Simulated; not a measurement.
## Energy of Al$_{2}$O$_{3}$ along a shift of atoms along one path

System: Al$_{2}$O$_{3}$ (C2/c, 10 atoms in the cell).
Method: DFT LDA, scalar-relativistic, plane waves, PAW, PAW set soft_1, no spin polarisation.

The 6 runs differ only in the geometry, by a shift of atoms along one path in a fixed cell. The shift s is measured from run 4: O6 moves along the Cartesian direction (0.60, 0.28, −0.75), and Al1, Al2, Al3, Al4, O7, O9 and O10 with it in fixed proportion. The structure derives from an entry of the Crystallography Open Database.

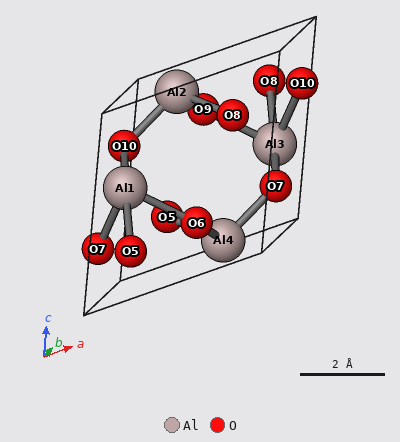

Figure 1. The structure of run 4 (ball-and-stick view of the reduced cell, seen slightly off an axis; atoms are numbered from 1 in the order of the input).

## Input of run 4
```yaml
crystal:
  lattice:
    - [2.3644468718, 1.3651140379, 4.2965541833]
    - [-2.3644468718, 1.3651140379, 4.2965541833]
    - [0.0, -2.7302280758, 4.2965541833]
  atoms:
    - { symbol: Al, position: [0.8535533164, 0.8538137439, 0.8545383503] }
    - { symbol: Al, position: [0.6461836789, 0.646448574, 0.6454623365] }
    - { symbol: Al, position: [0.1464466836, 0.1461862561, 0.1454616497] }
    - { symbol: Al, position: [0.3538163211, 0.353551426, 0.3545376635] }
    - { symbol: O, position: [0.054870745, 0.4451511849, 0.7499918005] }
    - { symbol: O, position: [0.7531399336, 0.050364846, 0.441237296] }
    - { symbol: O, position: [0.449624964, 0.7468682659, 0.058750964] }
    - { symbol: O, position: [0.945129255, 0.5548488151, 0.2500081995] }
    - { symbol: O, position: [0.2468600664, 0.949635154, 0.558762704] }
    - { symbol: O, position: [0.550375036, 0.2531317341, 0.941249036] }
basis:
  ecutwfc: 520.0
kpoints:
  mp_grid: { grid: [6, 6, 6] }
hamiltonian:
  xc: lda
  pseudopotentials: { kind: paw, paw: { folder: soft_1 } }
scf:
  occupations: { method: gaussian, width: 0.05 }
output:
  forces: true
  stress: true
  eigenvalues: true
```

Command:
```bash
dft run input.yaml --threads 4 --pin off --max-ram 8192MiB --backend cpu --events-out ev --progress --plain --runs-dir out
```

Lattice vectors (Å) and fractional positions of run 4:
```
   2.364447    1.365114    4.296554
  -2.364447    1.365114    4.296554
   0.000000   -2.730228    4.296554
Al  0.853553  0.853814  0.854538
Al  0.646184  0.646449  0.645462
Al  0.146447  0.146186  0.145462
Al  0.353816  0.353551  0.354538
O   0.054871  0.445151  0.749992
O   0.753140  0.050365  0.441237
O   0.449625  0.746868  0.058751
O   0.945129  0.554849  0.250008
O   0.246860  0.949635  0.558763
O   0.550375  0.253132  0.941249
```

Run 5 differs from it as follows:
```diff
-    - { symbol: Al, position: [0.8535533164, 0.8538137439, 0.8545383503] }
-    - { symbol: Al, position: [0.6461836789, 0.646448574, 0.6454623365] }
-    - { symbol: Al, position: [0.1464466836, 0.1461862561, 0.1454616497] }
-    - { symbol: Al, position: [0.3538163211, 0.353551426, 0.3545376635] }
-    - { symbol: O, position: [0.054870745, 0.4451511849, 0.7499918005] }
-    - { symbol: O, position: [0.7531399336, 0.050364846, 0.441237296] }
-    - { symbol: O, position: [0.449624964, 0.7468682659, 0.058750964] }
-    - { symbol: O, position: [0.945129255, 0.5548488151, 0.2500081995] }
-    - { symbol: O, position: [0.2468600664, 0.949635154, 0.558762704] }
-    - { symbol: O, position: [0.550375036, 0.2531317341, 0.941249036] }
+    - { symbol: Al, position: [0.8537160526, 0.8544973351, 0.8566711544] }
+    - { symbol: Al, position: [0.6454949333, 0.6462896187, 0.643330906] }
+    - { symbol: Al, position: [0.1462839474, 0.1455026649, 0.1433288456] }
+    - { symbol: Al, position: [0.3545050667, 0.3537103813, 0.356669094] }
+    - { symbol: O, position: [0.0547045021, 0.4453612874, 0.7499754015] }
+    - { symbol: O, position: [0.7594198007, 0.0411868052, 0.4336196209] }
+    - { symbol: O, position: [0.458782625, 0.7406047978, 0.0663451593] }
+    - { symbol: O, position: [0.9452954979, 0.5546387126, 0.2500245985] }
+    - { symbol: O, position: [0.2405801993, 0.9588131948, 0.5663803791] }
+    - { symbol: O, position: [0.541217375, 0.2593952022, 0.9336548407] }
```

## Results, with one run withheld

| run | shift s of O6 (Å) | free energy per atom, from the lowest run given (meV) | pressure (GPa) | gap on the mesh (eV) | force along the path (eV/Å) |
| --- | --- | --- | --- | --- | --- |
| 1 | −0.1815 | 35.46 | 0.68 | 6.09 | 5.093 |
| 2 | −0.1210 | 11.20 | 0.27 | 6.26 | 2.927 |
| 3 | −0.0605 | 0.00 | 0.13 | 6.38 | 0.779 |
| 4 | 0.0000 | 1.73 | 0.26 | 6.37 | −1.347 |
| 5 | 0.0605 | ? | ? | ? | ? |
| 6 | 0.1210 | 43.48 | 1.37 | 6.10 | −5.548 |

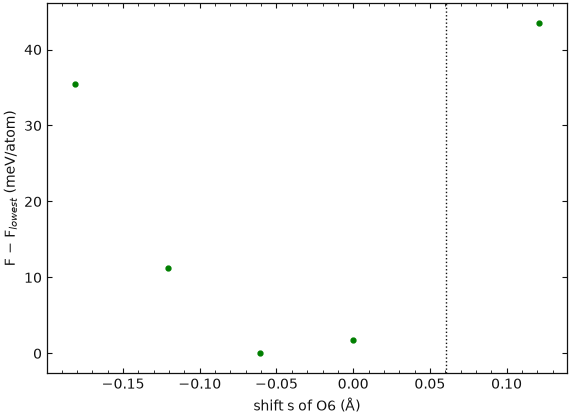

Figure 2. Free energy per atom of the runs given; the dotted line marks run 5.

Fit the runs given and predict run 5.

A cubic polynomial in the coordinate, fitted to the 5 runs given, misses them by under 0.01 meV per atom. With x = s + 0.0484, it reads F = −0.68486 − 35.209 x + 1763 x² − 95.428 x³ (meV per atom). At run 5 it gives 16.27 meV per atom, and the run itself gives 16.25. The slope of the fit gives a force −dF/ds of −3.454 eV/Å along the path (summed over the atoms that move), and the printed forces give −3.452 eV/Å. The fit has its minimum at s = −0.0384 Å. The gap on the mesh lies between 6.09 eV (run 1) and 6.38 eV (run 3); run 5 has 6.27 eV. These are gaps of this functional on this mesh, which can miss the band edges; they aren't the measured gap.

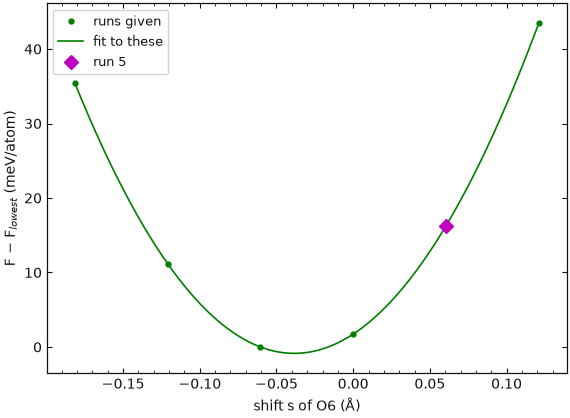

Figure 3. The fit and the withheld run.

## Output, shortened to warnings, some set-up lines, iterations and results (run 5)
```
Warning: [file] the record states the generating functional pbe (its physics header spells it `PBE`), which answers neither for hamiltonian.xc's functional nor for the lda family's — results may be inconsistent (PPs are generated against a specific XC)
Warning: [file] the record states the generating functional pbe (its physics header spells it `PBE`), which answers neither for hamiltonian.xc's functional nor for the lda family's — results may be inconsistent (PPs are generated against a specific XC)
Basis set: ecut = 520 eV, 2259 PW (Γ)
Symmetry: 2 space group operations
k-points: 112 of 216
Initial density: superposition of atomic densities (chi_scale 0.1, normalization cell, long waves kept (reshape's long-wave potential 0.00 eV rms))
[...]
SCF iter   1: F=—  HF=-5403.509538 eV  |F-HF|=—  |Δ(HF+E_count)|=         —  Δρ=1.25e-1  dr2=1.19e1  ethr=3.10e-3  ⟨swp⟩=7.4  Hψ=19210  notcnv=0  defer=49
SCF iter   2: F=—  HF=-5400.012873 eV  |F-HF|=—  |Δ(HF+E_count)|=    3.50e0  Δρ=4.16e-2  dr2=7.02e-1  ethr=3.10e-3  ⟨swp⟩=3.1  Hψ=8659  notcnv=0  defer=405
SCF iter   3: F=—  HF=-5399.800134 eV  |F-HF|=—  |Δ(HF+E_count)|=   2.13e-1  Δρ=2.05e-2  dr2=1.97e-1  ethr=1.46e-3  ⟨swp⟩=1.9  Hψ=3773  notcnv=0  defer=405
SCF iter   4: F=—  HF=-5399.736843 eV  |F-HF|=—  |Δ(HF+E_count)|=   6.33e-2  Δρ=1.31e-3  dr2=7.31e-4  ethr=4.10e-4  ⟨swp⟩=2.6  Hψ=5203  notcnv=0  defer=405
SCF iter   5: F=—  HF=-5399.736965 eV  |F-HF|=—  |Δ(HF+E_count)|=   1.22e-4  Δρ=1.45e-4  dr2=2.29e-5  ethr=1.52e-6  ⟨swp⟩=2.1  Hψ=5652  notcnv=0  defer=293
SCF iter   6: F=—  HF=-5399.736964 eV  |F-HF|=—  |Δ(HF+E_count)|=   6.90e-7  Δρ=8.05e-5  dr2=3.99e-6  ethr=4.77e-8  ⟨swp⟩=2.5  Hψ=6241  notcnv=0  defer=293
SCF iter   7: F=—  HF=-5399.736964 eV  |F-HF|=—  |Δ(HF+E_count)|=   1.89e-7  Δρ=7.07e-5  dr2=2.82e-6  ethr=8.31e-9  ⟨swp⟩=2.1  Hψ=6056  notcnv=0  defer=293
SCF iter   8: F=—  HF=-5399.736963 eV  |F-HF|=—  |Δ(HF+E_count)|=   6.64e-7  Δρ=2.37e-5  dr2=3.23e-7  ethr=5.87e-9  ⟨swp⟩=2.7  Hψ=5329  notcnv=0  defer=293
SCF iter   9: F=-5399.736963 eV  HF=-5399.736963 eV  |F-HF|=9.44e-9  |Δ(HF+E_count)|=   8.19e-8  Δρ=4.53e-6  dr2=1.12e-8  ethr=2.08e-10  ⟨swp⟩=12.2  Hψ=16976  notcnv=0
SCF 1 converged in 9 iterations: F = -5399.736963 eV  dr2 = 1.12e-8
SCF converged after 9 iterations
Free energy (F): -5399.736963 eV
Harris-Foulkes:  -5399.736963 eV  (|F-HF|=9.44e-9)
Internal energy: -5399.736963 eV  (E = F + TS)
E sigma→0 (E₀):  -5399.736963 eV
Fermi energy:    10.844795 eV
--- Per-component energies (eV) ---
  E_band       = 62.609068
  E_kinetic    = 1137.252084
  E_local      = -1942.667941  (includes V_loc(G=0)·N_el)
  E_nonlocal   = 368.193104
  E_hartree    = 732.770618
  E_xc         = -584.302134
  E_vxc        = -677.153395  (∫ρ·V_xc dr)
  E_paw        = -2696.968075  (= ΣΔE_a)
  E_vpaw       = -288.556851  (= ΣTr[D̂ρ^β])
  E_aug_tail   = 0.001318  (compensation charges beyond the density's cutoff)
  E_ewald      = -2414.820333
  E_core_change = 0.804395  (= ΣΔE_core)
  E_smearing   = -0.000000  (= −TS)
  E_closure    = 0.000000  (closes the sum)
  Σ components = -5399.736963   (vs F -5399.736963, Δ=0.00e0)
--- Forces (eV/Å), atoms counted from 1 ---
  atom   1  Al     0.02690534     0.06716390    -0.57241949
  atom   2  Al     0.02700338    -0.06745055     0.57244576
  atom   3  Al    -0.02690534    -0.06716390     0.57241949
  atom   4  Al    -0.02700338     0.06745055    -0.57244576
  atom   5  O      0.01552101    -0.00129822    -0.00117021
  atom   6  O     -0.53709809    -0.09761770     0.51715025
  atom   7  O     -0.53569082     0.09750437    -0.51599200
  atom   8  O     -0.01552101     0.00129822     0.00117021
  atom   9  O      0.53709809     0.09761770    -0.51715025
  atom  10  O      0.53569082    -0.09750437     0.51599200
  max |Σ_I F_I| component: 0.00e0 eV/Å
--- Stress (GPa, compression-positive) ---
        2.842313      -0.004287       0.001562
       -0.004287       0.609528       0.049120
        0.001562       0.049120      -1.428216
  P = ⅓ Tr σ = 0.6745 GPa (6.745 kbar)
```

Notes on the run: the PAW datasets were made with another functional.

Cost: 6 timed runs behind this (LDA single point; inputs of 10 atoms) took 7.1 to 7.3 s of wall time each (median 7.3 s), on 4 threads of Arm Neoverse V1. The hosts were shared, so the times are rough. The program was a development build.
